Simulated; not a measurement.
# A point defect in GaAs: what the electrons do

Supercell: a = 11.99 Å, b = 11.99 Å, c = 11.99 Å, α = 60.00°, β = 60.00°, γ = 60.00°.

Method: DFT PBE, scalar-relativistic, plane waves, PAW.

Core electrons are frozen (PAW), so the maps are meaningful between the atoms, not at the nuclei.

### 1. The defect

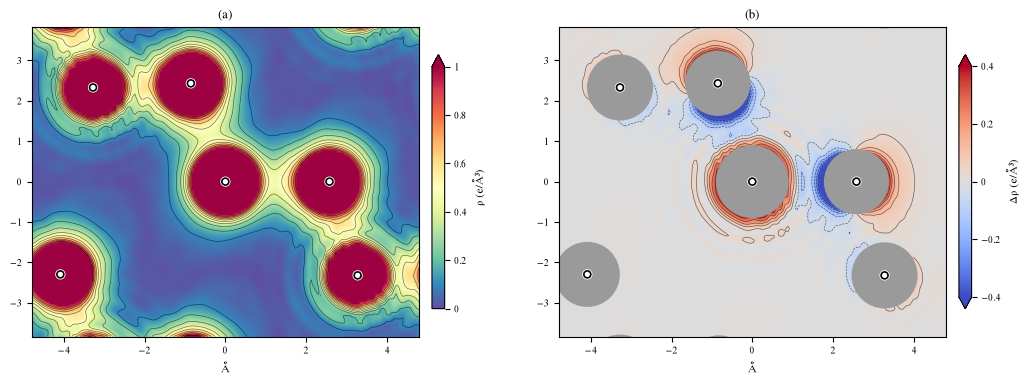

A point defect in GaAs, in a 54-site supercell (relaxed): (a) valence pseudo-density and (b) its difference from the perfect crystal, on a plane through the defect site (centre) and two of its neighbours; periodic copies of the defect may show near the edges. Circles mark nuclei; grey discs cover the cores in (b).

Host space group F-43m; k mesh 1×1×1 (Γ alone, too coarse to place levels well against the band edges), Gaussian smearing of 0.05 eV; spin-polarised. The defect started at one place with small seeded moments; other sites and spin states weren't tried.

Which defect is it: interstitial H, a gallium vacancy or In on a gallium site?

Answer. In on a gallium site: the site holds an atom whose density differs from that of its host twins. Counted by group, the number of valence electrons is unchanged (the map also holds the semicore shells that the PAW files keep).

### 2. States near the Fermi level

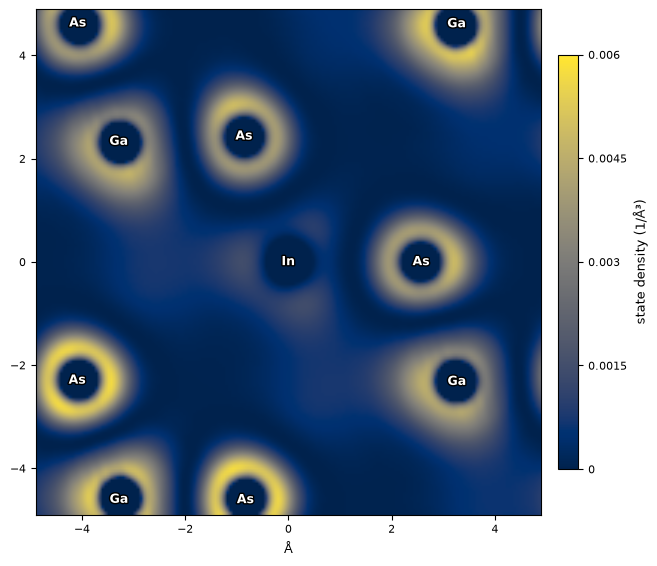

In on a gallium site in GaAs (54-site supercell, relaxed). Density of the Kohn–Sham states between +0.21 and +0.27 eV from the Fermi level (set midway between the highest filled and lowest empty level), scaled to one electron: a map on a plane through the defect site (centre) and two of its neighbours; periodic copies of the defect may show near the edges.

Is this a localised defect state, and where does it sit?

Answer. The summed density of these states is spread over much of the cell: under 10 % lies on the five atoms within 2.6 Å of the site, out of 54.
Shares are sums over atomic cells sized by the Bader volumes.
Projected on a minimal set of atomic orbitals, a measure other than the cells, its character is Ga 4s (60 %) and As 4s (40 %).
The window holds 2 spin-orbitals, empty.
The perfect supercell's gap on this k mesh is 0.5 eV (semilocal functionals narrow gaps, and a coarse mesh can miss the band edges).

### 3. Changing the charge

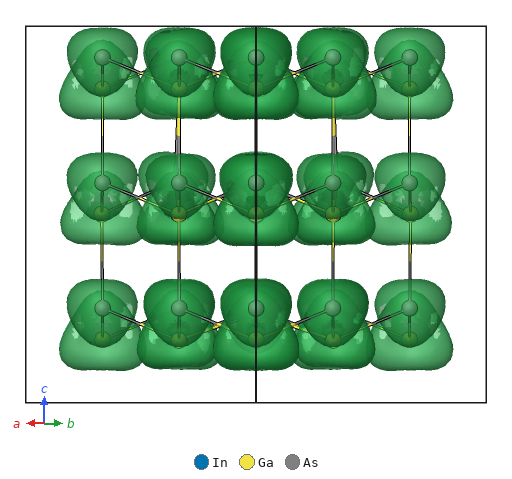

In on a gallium site in GaAs (54-site supercell, charge −1 at the neutral defect's positions). Change of density from the neutral defect, for each electron added, positive where density is gained: green surfaces at +0.002, none at −0.002 1/Å³, in the supercell (defect at the centre) seen along [110] (the regions close to the nuclei are left out). Cores are masked to 0.9 Å (In), 0.8 Å (Ga) and 0.8 Å (As).

Host space group F-43m; k mesh 1×1×1 (Γ alone, too coarse to place levels well against the band edges), Gaussian smearing of 0.05 eV; spin-polarised; the charge is compensated by a uniform background, with no correction for the cell's size. The defect started at one place with small seeded moments; other sites and spin states weren't tried.

Where does the charge come from or go?

Answer. The map is the change of the whole density, so it holds the host's screening as well as the carrier: under 10 % of it stands above the even share that like atoms far from the site hold, and about 10 % lies on the five atoms within 2.6 Å of the site, out of 54. Shares are sums over atomic cells sized by the Bader volumes. Neither charge state keeps a moment in this calculation; in the one with an odd electron count both spins share partly filled bands, which isn't shown to be the ground state. The charged cell has no gap at its Fermi level and the moment changes by less than the charge: the charge is exchanged largely with partly filled bands or levels, so in this small cell it isn't a clean charge state of the defect, whatever the isolated defect does.

Run times: 5 timed runs behind this (inputs of 54 atoms) took 14 s to 3.4 min of wall time each (median 89 s), on 8 threads of Arm Neoverse N1. Launch command: `dft run input.yaml --threads 8 --pin off --max-ram 16384MiB --backend cpu --events-out ev --progress --plain --runs-dir out`. The machines were shared with other jobs. The program was a development build.
